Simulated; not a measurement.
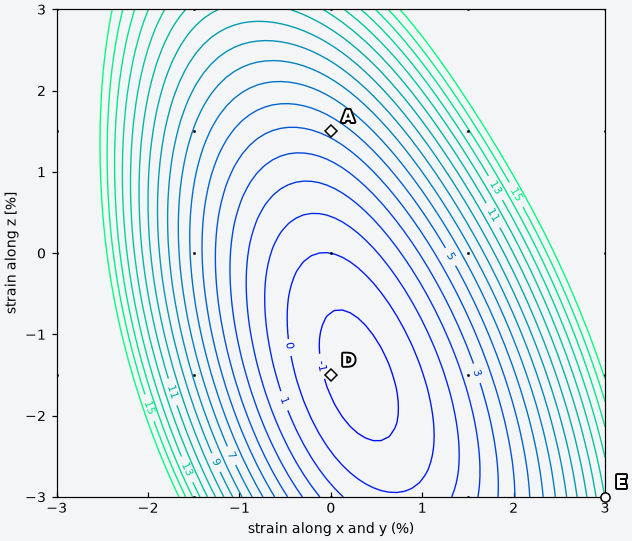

Si (I4_1/amd, No. 141; 2 atoms in the cell). The cell is strained homogeneously, by one strain along x and y and another along z, with fractional coordinates fixed (x along [1 0 0], z along [0 0 1] of the conventional cell). The first coordinate is: strain along x and y; the second: strain along z. Grid: 5 × 5 points. All energies are given in meV/atom relative to the unstrained cell. The reference cell is the one listed in the database, not relaxed at this level. These are results of DFT LDA, scalar-relativistic, plane waves, PAW, not measurements. Settings: cutoff 420 eV, k-mesh 20×20×20, gaussian smearing 0.15 eV, no spin polarisation.

In the figure: contour lines labelled in meV/atom (none above 16), dots at the grid points, lettered points. Between grid points the surface is interpolated.

### Rank the lettered points by energy, lowest first.

D (−1.2 meV/atom), A (4.3 meV/atom), E (12.0 meV/atom).
